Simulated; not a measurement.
The calculation's input:

```
crystal:
  lattice:
    - [2.971, 0.0, 0.0]
    - [0.0, 2.971, 0.0]
    - [0.0, 0.0, 3.825]
  atoms:
    - { symbol: Hg, position: [0.0, 0.0, 0.0] }
    - { symbol: Pt, position: [0.5, 0.5, 0.5] }
basis:
  ecutwfc: 420
kpoints:
  mp_grid: { grid: [16, 16, 12] }
hamiltonian:
  xc: pbesol
scf:
  occupations: { method: gaussian, width: 0.15 }
output:
  forces: true
  stress: true
  eigenvalues: true
  write_density: true
  write_potential: true
  elf: true
  volumetric_format: npy
```

Run with:

```sh
dft run input.yaml --threads 1 --pin off --max-ram 2560MiB --backend cpu --events-out ev --progress --plain --runs-dir out
```

Below, planes, directions and counts refer to the conventional cell (a = 2.97 Å, b = 2.97 Å, c = 3.83 Å, α = 90.00°, β = 90.00°, γ = 90.00°).

Space group P4/mmm; computed pressure about 3 GPa in this cell.

Theory: DFT PBEsol, scalar-relativistic, plane waves, PAW.

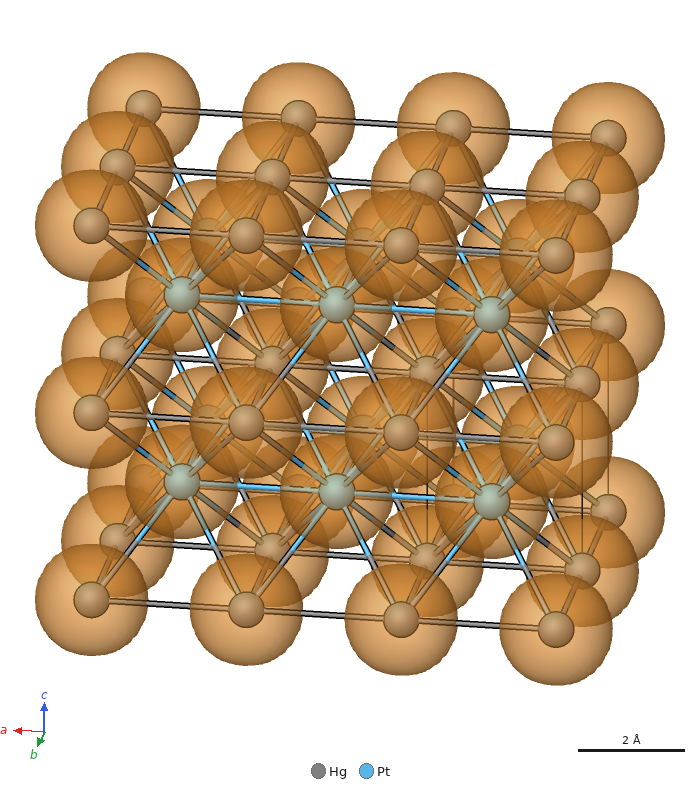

HgPt. Isosurface of the valence charge density (pseudo) at 0.6 e/Å³ (orange), seen at an oblique angle. Sticks mark near contacts.

The density is the valence pseudo-density of a PAW calculation; it isn't the true density close to the nuclei.

How is the density connected at this value?

At this value the density breaks into separate islands; it holds about 80 % of the electrons treated as valence (semicore included). It bridges none of the near contacts. It is pinched off along the sampled Hg–Pt (2.84 Å), Hg–Hg (2.97 Å) and Pt–Pt (2.97 Å) contacts. On the grid the lowest density along these lines, outside the cores, is 0.32 e/Å³ (Hg–Pt, 2.84 Å), 0.23 e/Å³ (Hg–Hg, 2.97 Å) and 0.28 e/Å³ (Pt–Pt, 2.97 Å).

A run of the PBEsol single point behind this (2 atoms in its input) took 23 s of wall time on one thread of Arm Neoverse N1, with a peak memory of 0.44 GiB. The host was shared, and the program was a development build.
